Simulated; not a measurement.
**MnSbSe2I: densities and their changes**

Space group C2/m; not relaxed (largest force 0.4 eV/Å); spin-polarised. Net moment 0.0 μB in the 10-atom cell of the calculation; not all magnetic orders were tried.

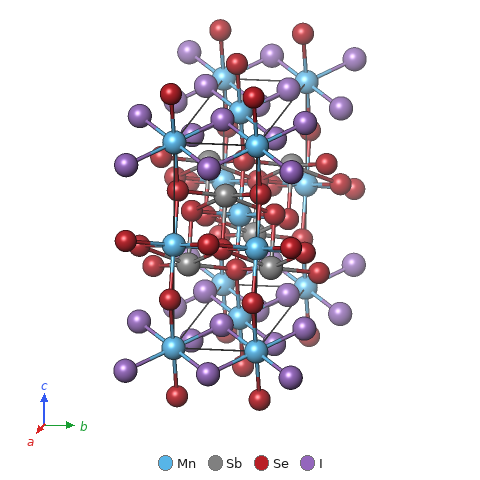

The conventional cell of the magnetic structure.

```
CELL_PARAMETERS angstrom
13.31900 0.00000 0.00000
0.00000 4.03590 0.00000
-0.22397 0.00000 10.10252
ATOMIC_POSITIONS crystal
Mn 0.50000 0.50000 0.50000
Mn 0.00000 0.00000 0.50000
Mn 0.50000 0.50000 0.00000
Mn 0.00000 0.00000 0.00000
Sb 0.79385 0.50000 0.68476
Sb 0.29385 0.00000 0.68476
Sb 0.70615 0.00000 0.31524
Sb 0.20615 0.50000 0.31524
Se 0.57442 0.50000 0.25801
Se 0.07442 0.00000 0.25801
Se 0.92558 0.00000 0.74199
Se 0.42558 0.50000 0.74199
Se 0.86110 0.50000 0.44523
Se 0.36110 0.00000 0.44523
Se 0.63890 0.00000 0.55477
Se 0.13890 0.50000 0.55477
I 0.86336 0.50000 0.07710
I 0.36336 0.00000 0.07710
I 0.63664 0.00000 0.92290
I 0.13664 0.50000 0.92290
```

Theory: DFT PBE, scalar-relativistic, plane waves, PAW.

Core electrons are frozen (PAW), so the maps are meaningful between the atoms, not at the nuclei.

Part 1: Bonding charge

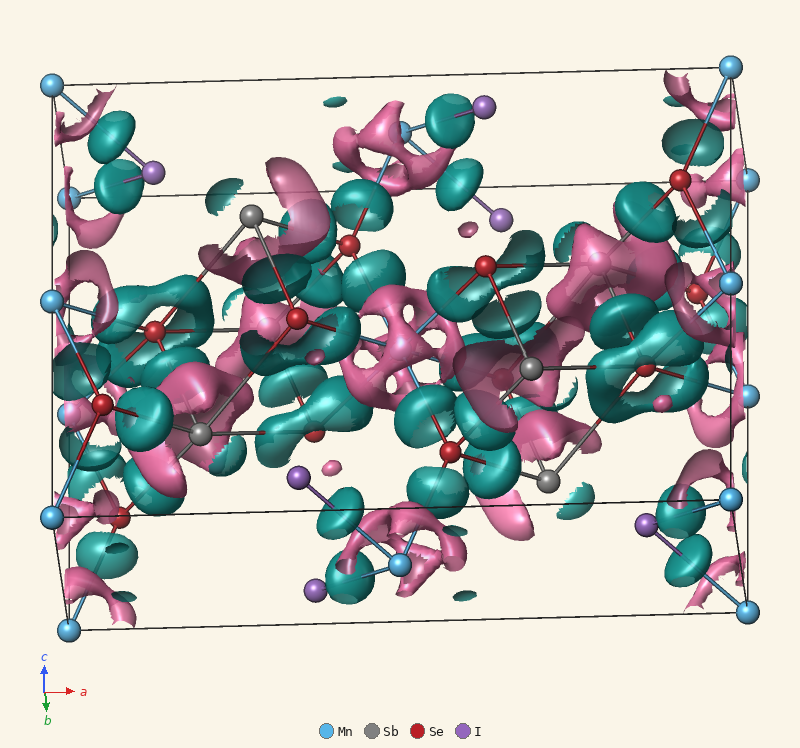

Bonding charge density, ρ(crystal) − Σ ρ(neutral atoms): teal surfaces at +0.03 and pink ones at −0.03 e/Å³, in the conventional cell of the magnetic structure seen at an oblique angle (the regions close to the nuclei are left out). Cores are masked to 0.9 Å (Mn), 0.9 Å (Sb), 0.8 Å (Se) and 0.9 Å (I).

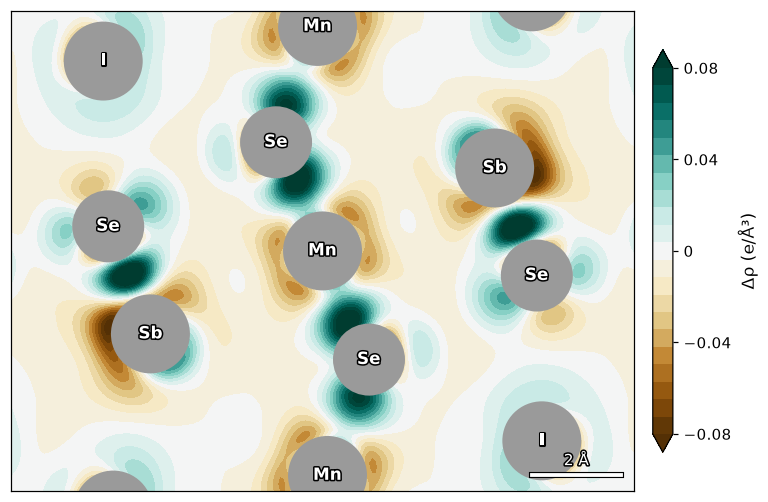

Also shown: a map on the (010) plane of the conventional cell of the magnetic structure, with grey discs over the atomic cores.

Question: Read the map: where is density gained and where lost?

Answer: Sb–Se (2.60 Å): Δρ is +0.1 e/Å³ at the midpoint, with a peak of 0.11 e/Å³ 1.2 Å from Se: a build-up of bond charge. Mn–Se (2.66 Å): Δρ is +0.06 e/Å³ at the midpoint. I–Mn (2.84 Å): Δρ is +0.05 e/Å³ at the midpoint (this contact isn't in the plane drawn). Over the whole cell, outside the masked cores, the largest gain, 0.11 e/Å³, lies 1.2 Å from a selenium nucleus and 1.4 Å from an antimony one, and the largest loss, 0.08 e/Å³, lies 1.0 Å from an antimony nucleus. The rearranged charge, half the integral of |Δρ|, is about 0.18 e an atom. Bader charges: Mn +1.05, Sb +0.95, Se −0.74 and I −0.52 e.

Part 2: States by energy

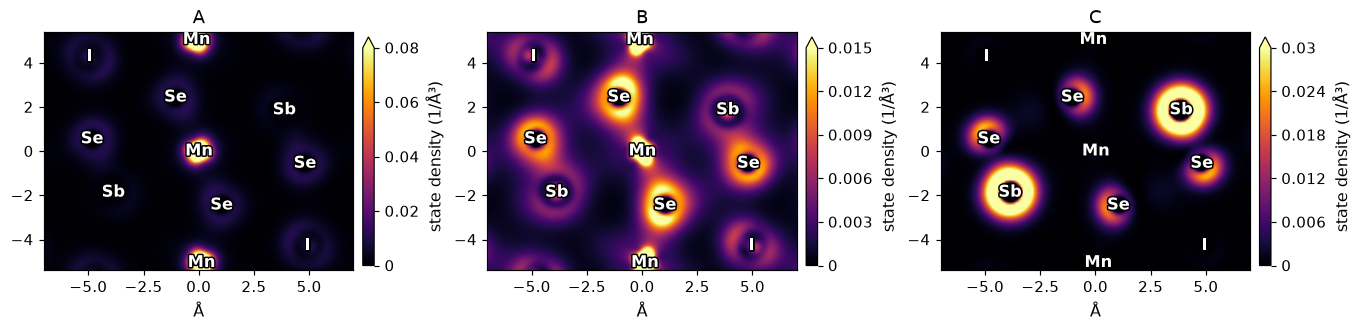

MnSbSe2I: densities of the states in three energy windows, on the (010) plane of the conventional cell.

Question: Match the panels to the energy ranges (zero at the valence-band maximum): −9.5 to −8.1 eV, −5.6 to −3.7 eV and −3.7 to −1.9 eV.

Answer: Panel A: −3.7 to −1.9 eV, the middle third of the upper valence band, mainly Mn 3d (35 %), Se 4p (35 %) and I 5p (25 %).
Panel B: −5.6 to −3.7 eV, the lower third of the upper valence band, mainly Se 4p (45 %), Sb 5p (20 %) and I 5p (20 %).
Panel C: −9.5 to −8.1 eV, a separate group of bands, mainly Sb 5s (65 %), Se 4p (20 %) and Se 4s (15 %).
The characters are Löwdin shares on a minimal set of atomic orbitals.

Part 3: Another level of theory

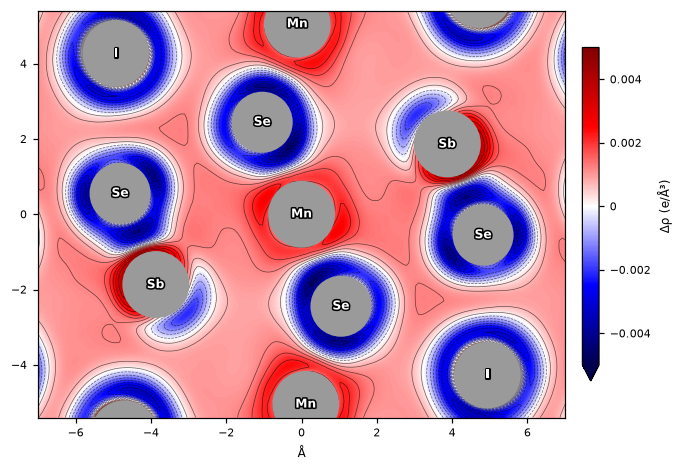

MnSbSe2I: difference of two self-consistent densities at the same geometry, ρ(PBEsol) − ρ(PBE), on the (010) plane of the conventional cell of the magnetic structure. Grey discs cover the cores, where the PAW densities can't be compared. Cores are masked to 0.9 Å (Mn), 0.9 Å (Sb), 0.8 Å (Se) and 0.9 Å (I).

Both runs: unnamed code, scalar-relativistic, plane waves and PAW, same cutoff, k-points and PAW files (made with PBE).

Question: What differs between the two levels of theory?

Answer: Against PBE, and outside the masked cores, the largest gain lies at the edge of the masked core of Sb, and the largest loss, 0.005 e/Å³, lies 1.0 Å from a selenium nucleus.
Bader charges are Mn +1.05, Sb +0.95, Se −0.74 and I −0.52 e with PBE and Mn +1.02, Sb +0.92, Se −0.72 and I −0.50 e with PBEsol.
At this volume the pressure is 1 GPa with PBE and −2 GPa with PBEsol.
The gap on the mesh is 0.62 eV with PBE and 0.56 eV with PBEsol.
The integrated |spin density| goes from 9.6 to 9.5 μB in the cell of the calculation.

Run times: 15 min (base cell), 4.6 min (state densities) and 11 min (PBEsol), on 2 threads of Arm Neoverse N1, with other jobs on the host.
